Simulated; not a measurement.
**MgO: 6 runs along one coordinate**

System: MgO (8 atoms in the cell).
Method: DFT PBE, scalar-relativistic, plane waves, PAW, PAW set soft_1, no spin polarisation.

The 6 runs differ only in the geometry, by an even scaling of the cell at fixed fractional positions. The structure derives from a Materials Project entry.

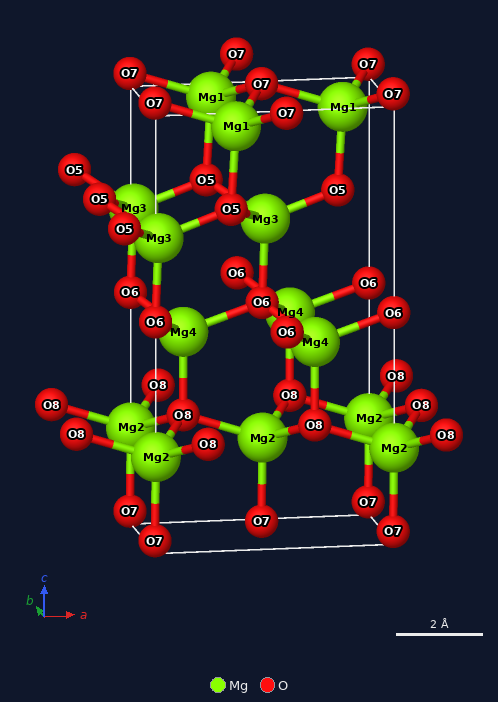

Figure 1. The structure of run 4 (ball-and-stick view of the cell 2 times as large as that of the calculation, set on its symmetry axes, seen slightly off an axis; bonded neighbours outside the cell are drawn too; atoms are numbered from 1 in the order of the input).

### Input of run 4
```yaml
crystal:
  lattice:
    - [3.2805263433, 0.0, 0.0]
    - [-1.6402631717, 2.8410191511, 0.0]
    - [0.0, 0.0, 10.5138967343]
  atoms:
    - { symbol: Mg, position: [0.3363315025, 0.672663005, 0.9694906392] }
    - { symbol: Mg, position: [-6.70576e-05, -0.0001341152, 0.2208211786] }
    - { symbol: Mg, position: [0.0112845693, 0.0225691387, 0.7208211786] }
    - { symbol: Mg, position: [0.6674676873, 0.3349353746, 0.4694906392] }
    - { symbol: O, position: [0.3159100083, 0.6318200167, 0.7800420079] }
    - { symbol: O, position: [-0.0017643326, -0.0035286652, 0.5296443544] }
    - { symbol: O, position: [-0.003935667, -0.0078713339, 0.0296443544] }
    - { symbol: O, position: [0.6669772573, 0.3339545145, 0.2800420079] }
basis:
  ecutwfc: 520.0
kpoints:
  mp_grid: { grid: [9, 9, 2] }
hamiltonian:
  xc: pbe
  pseudopotentials: { kind: paw, paw: { folder: soft_1 } }
scf:
  occupations: { method: gaussian, width: 0.05 }
output:
  forces: true
  stress: true
  eigenvalues: true
```

Command:
```bash
dft run input.yaml --threads 2 --pin off --max-ram 4096MiB --backend cpu --events-out ev --progress --plain --runs-dir out
```

Run 5 differs from it as follows:
```diff
-    - [3.2805263433, 0.0, 0.0]
-    - [-1.6402631717, 2.8410191511, 0.0]
-    - [0.0, 0.0, 10.5138967343]
+    - [3.307754712, 0.0, 0.0]
+    - [-1.653877356, 2.86459961, 0.0]
+    - [0.0, 0.0, 10.6011620772]
```

### Results, with one run withheld

| run | volume per atom (Å³) | free energy per atom, from the lowest run given (meV) | pressure (GPa) | gap on the mesh (eV) |
| --- | --- | --- | --- | --- |
| 1 | 11.353 | 30.49 | 10.90 | 3.87 |
| 2 | 11.645 | 14.12 | 7.12 | 3.73 |
| 3 | 11.946 | 4.03 | 3.69 | 3.58 |
| 4 | 12.249 | 0.00 | 0.64 | 3.45 |
| 5 | 12.556 | ? | ? | ? |
| 6 | 12.873 | 8.08 | −4.57 | 3.18 |

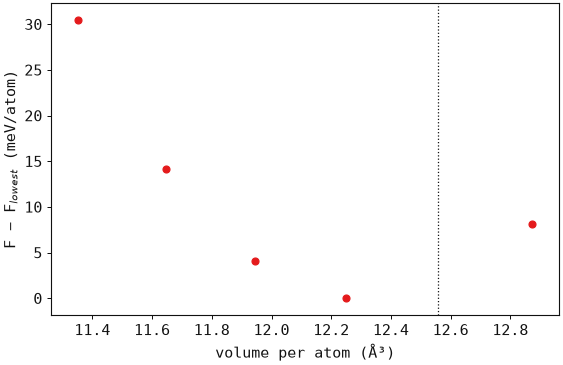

Figure 2. Free energy per atom of the runs given; the dotted line marks run 5.

Fit the runs given and predict run 5.

A cubic polynomial in V^(−2/3) (the Birch–Murnaghan form), fitted to the 5 runs given, misses them by under 0.01 meV per atom. With x = V^(−2/3) − 0.19084 Å⁻², it reads F = 2.9827 + 1864.9 x + 2.7926e+05 x² + 86060 x³ (meV per atom). At run 5 it gives 1.45 meV per atom, and the run itself gives 1.45. The slope of the fit gives a pressure −dF/dV of −2.09 GPa there, and the run prints −2.09 GPa. The fit has its minimum at 12.317 Å³ per atom, where V d²F/dV² gives 113 GPa. Cell shape and fractional positions are held, so this is the stiffness under even scaling; the relaxed bulk modulus wasn't computed. The gap on the mesh goes, without turning, from 3.87 eV in run 1 to 3.18 eV in run 6; run 5 has 3.31 eV. These are gaps of this functional on this mesh, which can miss the band edges; they aren't the measured gap.

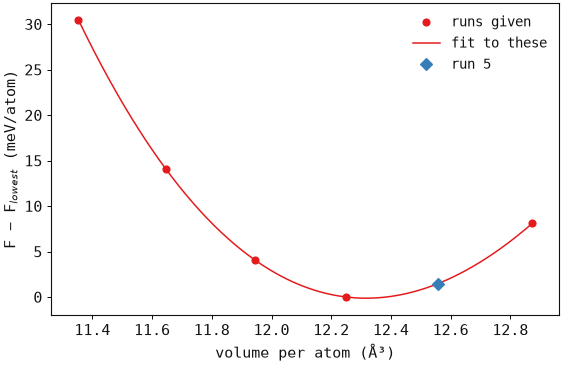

Figure 3. The fit and the withheld run.

### Output, shortened to warnings, some set-up lines, iterations and results (run 5)
```
Basis set: ecut = 520 eV, 2739 PW (Γ), exchange–correlation on 50×50×160 points (8 copies of the dense FFT grid, shifted against one another)
Symmetry: 2 space group operations
k-points: 50 of 162 (time reversal used)
Initial density: superposition of atomic densities (chi_scale 0.1, normalization cell, long waves kept (reshape's long-wave potential 0.00 eV rms))
[...]
SCF iter   1: F=—  HF=-9976.289289 eV  |F-HF|=—  |Δ(HF+E_count)|=         —  Δρ=6.77e-2  dr2=3.75e0  ethr=3.10e-3  ⟨swp⟩=6.3  Hψ=8947  notcnv=0
SCF iter   2: F=—  HF=-9975.741443 eV  |F-HF|=—  |Δ(HF+E_count)|=   5.48e-1  Δρ=3.55e-2  dr2=1.26e0  ethr=3.10e-3  ⟨swp⟩=2.3  Hψ=3831  notcnv=0  defer=187
SCF iter   3: F=—  HF=-9975.703210 eV  |F-HF|=—  |Δ(HF+E_count)|=   3.82e-2  Δρ=6.08e-3  dr2=5.16e-2  ethr=1.97e-3  ⟨swp⟩=3.0  Hψ=3426  notcnv=0  defer=187
SCF iter   4: F=—  HF=-9975.717142 eV  |F-HF|=—  |Δ(HF+E_count)|=   1.39e-2  Δρ=1.44e-3  dr2=1.68e-3  ethr=8.07e-5  ⟨swp⟩=2.0  Hψ=2626  notcnv=0  defer=187
SCF iter   5: F=—  HF=-9975.720166 eV  |F-HF|=—  |Δ(HF+E_count)|=   3.02e-3  Δρ=2.46e-4  dr2=4.45e-5  ethr=2.63e-6  ⟨swp⟩=2.0  Hψ=2825  notcnv=0  defer=87
SCF iter   6: F=—  HF=-9975.720510 eV  |F-HF|=—  |Δ(HF+E_count)|=   3.43e-4  Δρ=8.16e-5  dr2=4.54e-6  ethr=6.95e-8  ⟨swp⟩=2.0  Hψ=2699  notcnv=0  defer=87
SCF iter   7: F=—  HF=-9975.720517 eV  |F-HF|=—  |Δ(HF+E_count)|=   7.38e-6  Δρ=1.47e-5  dr2=2.13e-7  ethr=7.10e-9  ⟨swp⟩=2.0  Hψ=2606  notcnv=0  defer=87
SCF iter   8: F=-9975.720517 eV  HF=-9975.720517 eV  |F-HF|=2.73e-9  |Δ(HF+E_count)|=   3.40e-7  Δρ=4.88e-6  dr2=1.87e-8  ethr=1.56e-10  ⟨swp⟩=10.0  Hψ=8695  notcnv=0
SCF 1 converged in 8 iterations: F = -9975.720517 eV  dr2 = 1.87e-8
SCF converged after 8 iterations
Free energy (F): -9975.720517 eV
Harris-Foulkes:  -9975.720517 eV  (|F-HF|=2.73e-9)
Internal energy: -9975.720517 eV  (E = F + TS)
E sigma→0 (E₀):  -9975.720517 eV
Fermi energy:    5.882481 eV
--- Per-component energies (eV) ---
  E_band       = -1381.539225
  E_kinetic    = 962.548803
  E_local      = -7964.978874  (includes V_loc(G=0)·N_el)
  E_nonlocal   = 988.464310
  E_hartree    = 2742.318810
  E_xc         = -398.006057
  E_vxc        = -509.369821  (∫ρ·V_xc dr)
  E_paw        = -1852.953837  (= ΣΔE_a)
  E_vpaw       = -342.843408  (= ΣTr[D̂ρ^β])
  E_aug_tail   = 0.000872  (compensation charges beyond the density's cutoff)
  E_ewald      = -4453.114543
  E_smearing   = -0.000000  (= −TS)
  E_closure    = 0.000000  (closes the sum)
  Σ components = -9975.720517   (vs F -9975.720517, Δ=0.00e0)
--- Forces (eV/Å), atoms counted from 1 ---
  atom   1  Mg     0.00000000    -0.32276278    -0.04375814
  atom   2  Mg     0.00000000     0.00525442    -0.00573154
  atom   3  Mg     0.00000000    -1.73077565    -0.27179267
  atom   4  Mg     0.00000000    -0.09244910    -0.01397478
  atom   5  O      0.00000000     1.75959012     0.29228530
  atom   6  O      0.00000000     0.13785288     0.01206760
  atom   7  O      0.00000000     0.26632992     0.01792710
  atom   8  O      0.00000000    -0.02306715     0.01308544
  max |Σ_I F_I| component: 1.08e-4 eV/Å
--- Stress (GPa, compression-positive) ---
       -3.643015       0.000000       0.000000
        0.000000      -0.218768       1.568770
        0.000000       1.568769      -2.419932
  P = ⅓ Tr σ = -2.0939 GPa (-20.939 kbar)
```

Time and hardware: 6 timed runs behind this (PBE single point; inputs of 8 atoms) needed 19 to 20 s of wall time each (median 20 s), on 2 threads of Arm Neoverse N1. The hosts were shared, so the times are rough. The program was a development build.
